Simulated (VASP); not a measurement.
# Geometry relaxation, with input and output: InSb (part 1 of 3)

The run: geometry relaxation of InSb (F-43m, 2 atoms in the cell). Method and program: Kohn-Sham DFT of a periodic cell, PBE, VASP PAW PBE potentials, recommended, no spin polarisation (VASP 6.6.1).

The structure derives from an entry of the Crystallography Open Database. The run did not end well.

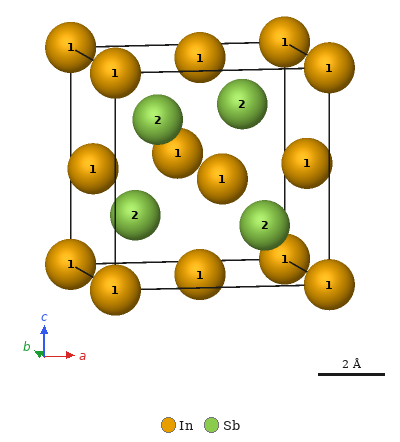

Figure 1. The input geometry (spheres-only view of the cell 4 times as large as that of the calculation, set on its symmetry axes, seen slightly off an axis; atoms are numbered from 1 in the order of the input). An atom can appear more than once, as a periodic image.

INCAR
```
SYSTEM = InSb
PREC = Accurate
ENCUT = 520
EDIFF = 1E-7
ISMEAR = 0
SIGMA = 0.02
LREAL = .False.
LASPH = .True.
NELM = 4
ALGO = Fast
ISIF = 3
LWAVE = .False.
LCHARG = .False.
GGA = PE
IBRION = 2
NSW = 80
EDIFFG = -0.002
```

KPOINTS
```
regular mesh
0
Gamma
  8 8 8
  0 0 0
```

POSCAR
```
InSb                                    
1.0
   -0.0000000000      3.3174326386      3.3174326386
    3.3174326386     -0.0000000000      3.3174326386
    3.3174326386      3.3174326386      0.0000000000
  In              Sb            
     1     1
Direct
     0.0000000000000000    1.0000000000000000    0.0000000000000000
     0.2500000000000000    0.2500000000000000    0.2500000000000000
```

Launch command:
```bash
cat potpaw_PBE.64/In_d/POTCAR potpaw_PBE.64/Sb/POTCAR > POTCAR
mpirun -np 1 vasp_std > vasp.out
```

OSZICAR
```
N       E                     dE             d eps       ncg     rms          rms(c)
DAV:   1     0.112049866537E+03    0.11205E+03   -0.80238E+03   754   0.138E+03
DAV:   2     0.558264638697E+00   -0.11149E+03   -0.10837E+03   794   0.304E+02
DAV:   3    -0.684007675991E+01   -0.73983E+01   -0.73207E+01   979   0.861E+01
DAV:   4    -0.703574236514E+01   -0.19567E+00   -0.19554E+00   857   0.169E+01
   1 F= -.70357424E+01 E0= -.70357122E+01  d E =-.703574E+01
       N       E                     dE             d eps       ncg     rms          rms(c)
DAV:   1    -0.192580099458E+02   -0.12418E+02   -0.22976E+02   949   0.237E+02    0.303E+01
RMM:   2    -0.677457323299E+01    0.12483E+02   -0.43947E+01   807   0.124E+02    0.758E+00
RMM:   3    -0.634725789680E+01    0.42732E+00   -0.36467E+00   774   0.197E+01    0.281E+00
RMM:   4    -0.621657587158E+01    0.13068E+00   -0.66591E-01   851   0.950E+00
   2 F= -.62165759E+01 E0= -.62165759E+01  d E =0.819166E+00
       N       E                     dE             d eps       ncg     rms          rms(c)
DAV:   1    -0.100432086113E+02   -0.36960E+01   -0.11399E+02   944   0.265E+02    0.115E+01
RMM:   2    -0.738210251638E+01    0.26611E+01   -0.60520E+00   805   0.456E+01    0.600E+00
RMM:   3    -0.686269644764E+01    0.51941E+00   -0.23099E+00   764   0.274E+01    0.142E+00
RMM:   4    -0.685757858292E+01    0.51179E-02   -0.22717E-01   801   0.677E+00
   3 F= -.68575786E+01 E0= -.68575485E+01  d E =0.178164E+00
       N       E                     dE             d eps       ncg     rms          rms(c)
DAV:   1    -0.731576681101E+01   -0.45307E+00   -0.95290E+00   954   0.647E+01    0.345E+00
RMM:   2    -0.698941479377E+01    0.32635E+00   -0.64552E-01   797   0.143E+01    0.137E+00
RMM:   3    -0.692894543109E+01    0.60469E-01   -0.23309E-01   779   0.765E+00    0.453E-01
RMM:   4    -0.692915391564E+01   -0.20848E-03   -0.30477E-02   867   0.227E+00
   4 F= -.69291539E+01 E0= -.69291238E+01  d E =0.106588E+00
       N       E                     dE             d eps       ncg     rms          rms(c)
DAV:   1    -0.694971474592E+01   -0.20769E-01   -0.35957E-01   939   0.121E+01    0.681E-01
RMM:   2    -0.693857638589E+01    0.11138E-01   -0.20575E-02   808   0.252E+00    0.270E-01
RMM:   3    -0.693627446939E+01    0.23019E-02   -0.78076E-03   795   0.131E+00    0.131E-01
RMM:   4    -0.693635165402E+01   -0.77185E-04   -0.14649E-03   901   0.472E-01
   5 F= -.69363517E+01 E0= -.69363215E+01  d E =0.993907E-01
       N       E                     dE             d eps       ncg     rms          rms(c)
DAV:   1    -0.700496765852E+01   -0.68693E-01   -0.15331E+00   939   0.253E+01    0.138E+00
RMM:   2    -0.695464417015E+01    0.50323E-01   -0.10016E-01   796   0.560E+00    0.530E-01
RMM:   3    -0.694581711586E+01    0.88271E-02   -0.31449E-02   762   0.275E+00    0.155E-01
RMM:   4    -0.694574701153E+01    0.70104E-04   -0.36301E-03   868   0.729E-01
   6 F= -.69457470E+01 E0= -.69457169E+01  d E =0.899954E-01
       N       E                     dE             d eps       ncg     rms          rms(c)
DAV:   1    -0.696257333756E+01   -0.16756E-01   -0.37232E-01   959   0.123E+01    0.692E-01
RMM:   2    -0.695016776038E+01    0.12406E-01   -0.24829E-02   794   0.277E+00    0.264E-01
RMM:   3    -0.694802295754E+01    0.21448E-02   -0.78479E-03   771   0.135E+00    0.969E-02
RMM:   4    -0.694803009737E+01   -0.71398E-05   -0.10341E-03   883   0.388E-01
   7 F= -.69480301E+01 E0= -.69480000E+01  d E =0.877123E-01
       N       E                     dE             d eps       ncg     rms          rms(c)
DAV:   1    -0.695230685379E+01   -0.42839E-02   -0.92507E-02   939   0.607E+00    0.344E-01
RMM:   2    -0.694914341812E+01    0.31634E-02   -0.62381E-03   795   0.138E+00    0.133E-01
RMM:   3    -0.694857254309E+01    0.57088E-03   -0.19686E-03   768   0.668E-01    0.535E-02
RMM:   4    -0.694856867207E+01    0.38710E-05   -0.27543E-04   885   0.197E-01
   8 F= -.69485687E+01 E0= -.69485385E+01  d E =0.871737E-01
       N       E                     dE             d eps       ncg     rms          rms(c)
DAV:   1    -0.694961725456E+01   -0.10447E-02   -0.23110E-02   959   0.301E+00    0.180E-01
RMM:   2    -0.694883508798E+01    0.78217E-03   -0.15708E-03   794   0.694E-01    0.685E-02
RMM:   3    -0.694869707061E+01    0.13802E-03   -0.49105E-04   769   0.334E-01    0.209E-02
RMM:   4    -0.694869567076E+01    0.13998E-05   -0.68306E-05   889   0.981E-02
   9 F= -.69486957E+01 E0= -.69486655E+01  d E =0.870467E-01
       N       E                     dE             d eps       ncg     rms          rms(c)
DAV:   1    -0.694896100580E+01   -0.26394E-03   -0.57597E-03   924   0.151E+00    0.849E-02
RMM:   2    -0.694876281878E+01    0.19819E-03   -0.39577E-04   795   0.347E-01    0.342E-02
RMM:   3    -0.694872542587E+01    0.37393E-04   -0.12296E-04   782   0.164E-01    0.180E-02
RMM:   4    -0.694872360786E+01    0.18180E-05   -0.17129E-05   879   0.488E-02
  10 F= -.69487236E+01 E0= -.69486935E+01  d E =0.870188E-01
       N       E                     dE             d eps       ncg     rms          rms(c)
DAV:   1    -0.694878316993E+01   -0.57744E-04   -0.14291E-03   969   0.746E-01    0.473E-02
RMM:   2    -0.694873714861E+01    0.46021E-04   -0.97349E-05   793   0.173E-01    0.184E-02
RMM:   3    -0.694872898285E+01    0.81658E-05   -0.29602E-05   762   0.826E-02    0.316E-03
RMM:   4    -0.694872838734E+01    0.59551E-06   -0.41941E-06   893   0.243E-02
  11 F= -.69487284E+01 E0= -.69486983E+01  d E =0.870140E-01
       N       E                     dE             d eps       ncg     rms          rms(c)
DAV:   1    -0.694874391638E+01   -0.14934E-04   -0.35870E-04   914   0.377E-01    0.211E-02
RMM:   2    -0.694873196623E+01    0.11950E-04   -0.24745E-05   795   0.868E-02    0.852E-03
RMM:   3    -0.694872931998E+01    0.26463E-05   -0.75366E-06   784   0.407E-02    0.470E-03
RMM:   4    -0.694872889310E+01    0.42689E-06   -0.10839E-06   765   0.122E-02
  12 F= -.69487289E+01 E0= -.69486988E+01  d E =0.870135E-01
```

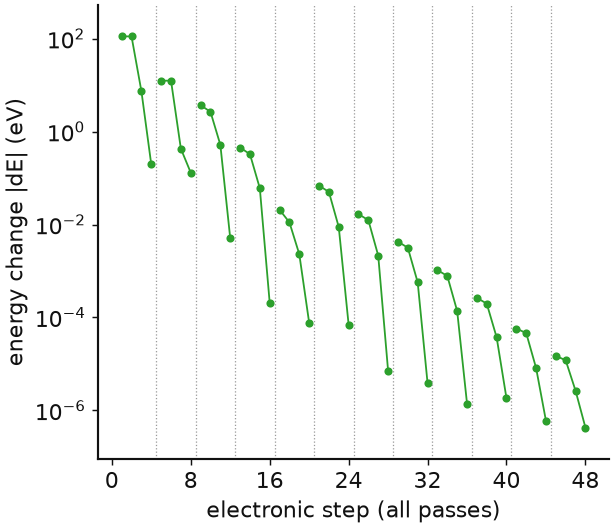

Figure 2. Convergence of the self-consistent field: energy change |dE| against the electronic step. Each stretch between dotted lines is the SCF of one geometry step of a relaxation. The 12 ionic steps take 4 to 4 electronic steps each.

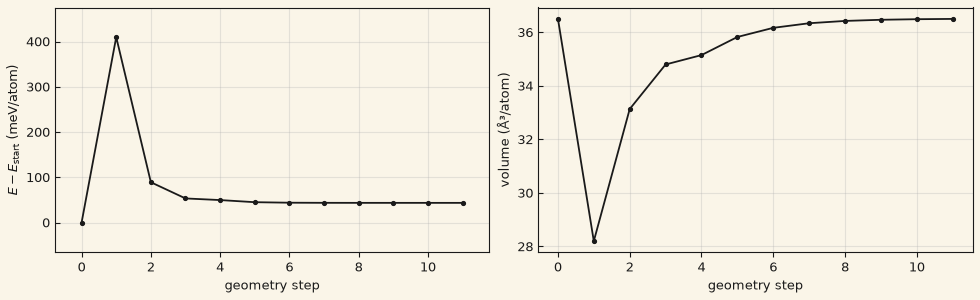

Figure 3. Progress of the relaxation, step by step (steps are counted from 0). The relaxation stopped without meeting its thresholds, so the last structure isn't shown to be converged. The atoms keep their places (all moves are under 0.005 Å). The lattice vectors keep their values. The space group stays F-43m (No. 216). Over 11 geometry steps the energy rises by 43.5 meV per atom. All forces vanish by symmetry, so only the cell relaxes.

Parts of OUTCAR
```
SYSTEM = InSb
   PREC = Accurate
   ENCUT = 520
   EDIFF = 1E-7
   ISMEAR = 0
   LREAL = .False.
   LASPH = .True.
   NELM = 4
   ISIF = 3
   GGA = PE
   IBRION = 2
   NSW = 80
   EDIFFG = -0.002

 ion  position               nearest neighbor table
   1  0.000  0.000  0.000-   2 2.87   2 2.87   2 2.87   2 2.87
   2  0.250  0.250  0.250-   1 2.87   1 2.87   1 2.87   1 2.87

  LATTYP: Found a face centered cubic cell.
 ALAT       =     6.6348652772

  Lattice vectors:

 A1 = (   0.0000000000,   3.3174326386,   3.3174326386)
 A2 = (   3.3174326386,   0.0000000000,   3.3174326386)
 A3 = (   3.3174326386,   3.3174326386,   0.0000000000)

Analysis of symmetry for initial positions (statically):
=====================================================================
 Subroutine PRICEL returns:
 Original cell was already a primitive cell.

 Routine SETGRP: Setting up the symmetry group for a
 face centered cubic supercell.

 Subroutine GETGRP returns: Found 24 space group operations
 (whereof 24 operations were pure point group operations)
 out of a pool of 48 trial point group operations.

The static configuration has the point symmetry T_d .

Analysis of symmetry for dynamics (positions and initial velocities):
=====================================================================
 Subroutine PRICEL returns:
 Original cell was already a primitive cell.

 Routine SETGRP: Setting up the symmetry group for a
 face centered cubic supercell.

 Subroutine GETGRP returns: Found 24 space group operations
 (whereof 24 operations were pure point group operations)
 out of a pool of 48 trial point group operations.

The dynamic configuration has the point symmetry T_d .

 Subroutine INISYM returns: Found 24 space group operations
 (whereof 24 operations are pure point group operations),
 and found     1 'primitive' translations

----------------------------------------------------------------------------------------

                                     Primitive cell

  volume of cell :      73.0191

  direct lattice vectors                    reciprocal lattice vectors
     0.000000000  3.317432639  3.317432639    -0.150718961  0.150718961  0.150718961
     3.317432639  0.000000000  3.317432639     0.150718961 -0.150718961  0.150718961
     3.317432639  3.317432639  0.000000000     0.150718961  0.150718961 -0.150718961

  length of vectors
     4.691558230  4.691558230  4.691558230     0.261052898  0.261052898  0.261052898

  position of ions in fractional coordinates (direct lattice)
     0.000000000  0.000000000  0.000000000
     0.250000000  0.250000000  0.250000000

  ion indices of the primitive-cell ions
   primitive index   ion index
                 1           1
                 2           2

----------------------------------------------------------------------------------------

 KPOINTS: regular mesh

Automatic generation of k-mesh.
 Grid dimensions read from file:
 generate k-points for:    8    8    8

 Generating k-lattice:

  Cartesian coordinates                     Fractional coordinates (reciprocal lattice)
    -0.018839870  0.018839870  0.018839870     0.125000000  0.000000000  0.000000000
     0.018839870 -0.018839870  0.018839870     0.000000000  0.125000000  0.000000000
     0.018839870  0.018839870 -0.018839870     0.000000000  0.000000000  0.125000000

  Length of vectors
     0.032631612  0.032631612  0.032631612

  Shift w.r.t. Gamma in fractional coordinates (k-lattice)
     0.000000000  0.000000000  0.000000000

 Subroutine IBZKPT returns following result:
 ===========================================

 Found     29 irreducible k-points:

 Following reciprocal coordinates:
            Coordinates               Weight
  0.000000  0.000000  0.000000      1.000000
  0.125000  0.000000  0.000000      8.000000
  0.250000  0.000000  0.000000      8.000000
  0.375000  0.000000  0.000000      8.000000
  0.500000  0.000000  0.000000      4.000000
  0.125000  0.125000  0.000000      6.000000
  0.250000  0.125000  0.000000     24.000000
  0.375000  0.125000  0.000000     24.000000
  0.500000  0.125000  0.000000     24.000000
 -0.375000  0.125000  0.000000     24.000000
 -0.250000  0.125000  0.000000     24.000000
 -0.125000  0.125000  0.000000     12.000000
  0.250000  0.250000  0.000000      6.000000
  0.375000  0.250000  0.000000     24.000000
  0.500000  0.250000  0.000000     24.000000
 -0.375000  0.250000  0.000000     24.000000
 -0.250000  0.250000  0.000000     12.000000
  0.375000  0.375000  0.000000      6.000000
  0.500000  0.375000  0.000000     24.000000
 -0.375000  0.375000  0.000000     12.000000
  0.500000  0.500000  0.000000      3.000000
  0.375000  0.250000  0.125000     24.000000
  0.500000  0.250000  0.125000     48.000000
 -0.375000  0.250000  0.125000     24.000000
 [... further k-points ...]
   k-points           NKPTS =     29   k-points in BZ     NKDIM =     29   number of bands    NBANDS=     13
   number of dos      NEDOS =    301   number of ions     NIONS =      2
   total plane-waves  NPLWV =  46656
   dimension x,y,z NGX =    36 NGY =   36 NGZ =   36
   dimension x,y,z NGXF=    72 NGYF=   72 NGZF=   72
   ions per type =               1   1
   NGX,Y,Z   is equivalent  to a cutoff of  12.76, 12.76, 12.76 a.u.
   NGXF,Y,Z  is equivalent  to a cutoff of  25.51, 25.51, 25.51 a.u.
 SYSTEM =  InSb
   PREC   = accura    normal or accurate (medium, high low for compatibility)
   ISTART =      0    job   : 0-new  1-cont  2-samecut
   ICHARG =      2    charge: 1-file 2-atom 10-const
   ISPIN  =      1    spin polarized calculation?
   LNONCOLLINEAR =      F non collinear calculations
   LSORBIT =      F    spin-orbit coupling
   LASPH  =      T    aspherical Exc in radial PAW
   ENCUT  =  520.0 eV  38.22 Ry    6.18 a.u.   8.72  8.72  8.72*2*pi/ulx,y,z
   NELM   =      4;   NELMIN=  2; NELMDL= -5     # of ELM steps
   EDIFF  = 0.1E-06   stopping-criterion for ELM
   LREAL  =      F    real-space projection
   EDIFFG = -.2E-02   stopping-criterion for IOM
   NSW    =     80    number of steps for IOM
   IBRION =      2    ionic relax: 0-MD 1-quasi-New 2-CG
   NFREE  =      1    steps in history (QN), initial steepest desc. (CG)
   ISIF   =      3    stress and relaxation
   ISYM   =      2    0-nonsym 1-usesym 2-fastsym
   POTIM  = 0.5000    time-step for ionic-motion
   TEBEG  =    0.0;   TEEND  =   0.0 temperature during run
   PSTRESS=    0.0 pullay stress
   NELECT =      18.0000    total number of electrons
   NUPDOWN=      -1.0000    fix difference up-down
   EMIN   =  10.00;   EMAX   =-10.00  energy-range for DOS
   EFERMI =   0.00;   METHOD = LEGACY
   ISMEAR =     0;   SIGMA  =   0.02  broadening in eV -4-tet -1-fermi 0-gaus
   EFERMI_NEDOS =   21; number of points for ismear=-14 and -15
   IALGO  =     68    algorithm
   IMIX   =      4    mixing-type and parameters
     AMIX     =   0.40;   BMIX     =  1.00
     AMIX_MAG =   1.60;   BMIX_MAG =  1.00
  volume/ion in A,a.u.               =      36.51       246.38
  Fermi-wavevector in a.u.,A,eV,Ry     =   1.026487  1.939780 14.336133  1.053676
  Thomas-Fermi vector in A             =   2.160383
   LORBIT       =      0    0 simple, 1 ext, 2 COOP (PROOUT), +10 PAW based schemes
   GGA     = PE    functional components
   LHFCALC =     F    Hartree Fock is set to
   AEXX    =    0.0000 exact exchange contribution
   IVDW    =     0    specifies the selected vdW correction
   LEPSILON=     F    determine dielectric tensor
   LRPA    =     F    only Hartree local field effects (RPA)
 conjugate gradient relaxation of ions
 non-spin polarized calculation
 RMM-DIIS sequential band-by-band and
 Gauss-broadening in eV      SIGMA  =   0.02
  energy-cutoff  :      520.00
  volume of cell :       73.02
 maximum number of plane-waves:      1989
   NGX = 17   NGY = 17   NGZ = 17

--------------------------------------- Ionic step        1  -------------------------------------------

 number of electron      18.0000000 magnetization

 Free energy of the ion-electron system (eV)
  ---------------------------------------------------
  ext. energy  EPLUGINS =         0.00000000
  ---------------------------------------------------
  free energy    TOTEN  =        -7.03574237 eV

  energy without entropy =       -7.03568211  energy(sigma->0) =       -7.03571224

------------------------ aborting loop EDIFF was not reached (unconverged)  ----------------------------

  FORCE on cell =-STRESS in cart. coord.  units (eV):
  Direction    XX          YY          ZZ          XY          YZ          ZX
  --------------------------------------------------------------------------------------
  -------------------------------------------------------------------------------------
  Total       -3.4196249     -3.4196249     -3.4196249      0.0000000      0.0000000      0.0000000
  in kB      -75.0330698    -75.0330698    -75.0330698      0.0000000      0.0000000      0.0000000
  external PRESSURE =     -75.0330698 kB  Pullay stress =       0.0000000 kB

 VOLUME and BASIS-vectors are now :
 -----------------------------------------------------------------------------
  energy-cutoff  :      520.00
  volume of cell :       73.02
      direct lattice vectors                 reciprocal lattice vectors
     0.000000000  3.317432639  3.317432639    -0.150718961  0.150718961  0.150718961
     3.317432639  0.000000000  3.317432639     0.150718961 -0.150718961  0.150718961
     3.317432639  3.317432639  0.000000000     0.150718961  0.150718961 -0.150718961

 POSITION                                       TOTAL-FORCE (eV/Angst)
 -----------------------------------------------------------------------------------
      0.00000      0.00000      0.00000        -0.000000     -0.000000     -0.000000
      1.65872      1.65872      1.65872         0.000000      0.000000      0.000000
 -----------------------------------------------------------------------------------
    total drift:                               -0.000000     -0.000000     -0.000000

  FREE ENERGIE OF THE ION-ELECTRON SYSTEM (eV)
  ---------------------------------------------------
  free  energy   TOTEN  =        -7.0357423651 eV

  energy  without entropy=       -7.0356821109  energy(sigma->0) =       -7.03571224

--------------------------------------- Ionic step        2  -------------------------------------------

 number of electron      18.0000003 magnetization

------------------------ aborting loop EDIFF was not reached (unconverged)  ----------------------------
```

The PBE cell relaxation behind this (2 atoms in its input) lasted 1.8 min of wall time on one MPI rank of Intel Xeon Platinum 8488C (Sapphire Rapids). The host was shared with other jobs.
